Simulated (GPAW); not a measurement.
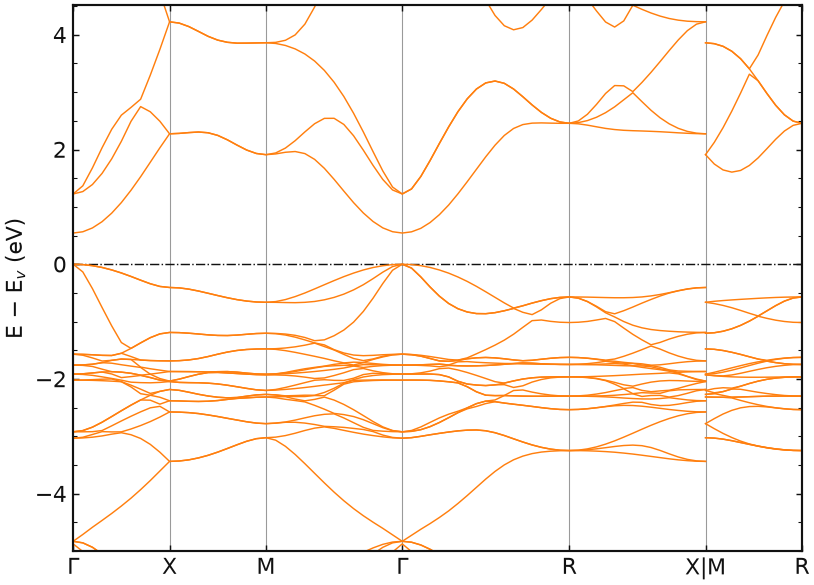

Band structure. Energies are counted from the top of the valence band.

What lattice type does the k path imply?

Answer. A simple cubic lattice: the path Γ–X–M–Γ–R–X|M–R runs through the special points of its Brillouin zone.

System: Cu$_{2}$O, space group Pn-3m, 6 atoms in the cell.

```xyz
6
Lattice="4.2600 0.0000 0.0000 0.0000 4.2600 0.0000 0.0000 0.0000 4.2600" Properties=species:S:1:pos:R:3 pbc="T T T"
Cu    1.0650    1.0650    1.0650
Cu    1.0650    3.1950    3.1950
Cu    3.1950    3.1950    1.0650
Cu    3.1950    1.0650    3.1950
O     0.0000    0.0000    0.0000
O     2.1300    2.1300    2.1300
```

Method: LDA, the program's PAW data sets (release 1.2.1) made for this functional, no spin polarisation, no spin-orbit coupling, 6×6×6 k mesh, 600 eV cutoff (GPAW 26.7.0).

Is there a gap? Give its size, its kind and where the band edges lie.

Answer. A semiconductor. The gap along this path is 0.54 eV and direct: both edges lie at Γ.

LDA, GGA and most meta-GGA functionals understate gaps. The cell is at −9 GPa in this functional. The cell was derived from a database entry in an earlier step, so it needn't be the measured one.

Run time: the LDA band structure behind this (6 atoms in its input) took 3.4 min (wall time) on one thread of Intel Xeon Platinum 8375C (Ice Lake). The host was shared, so the time is rough.
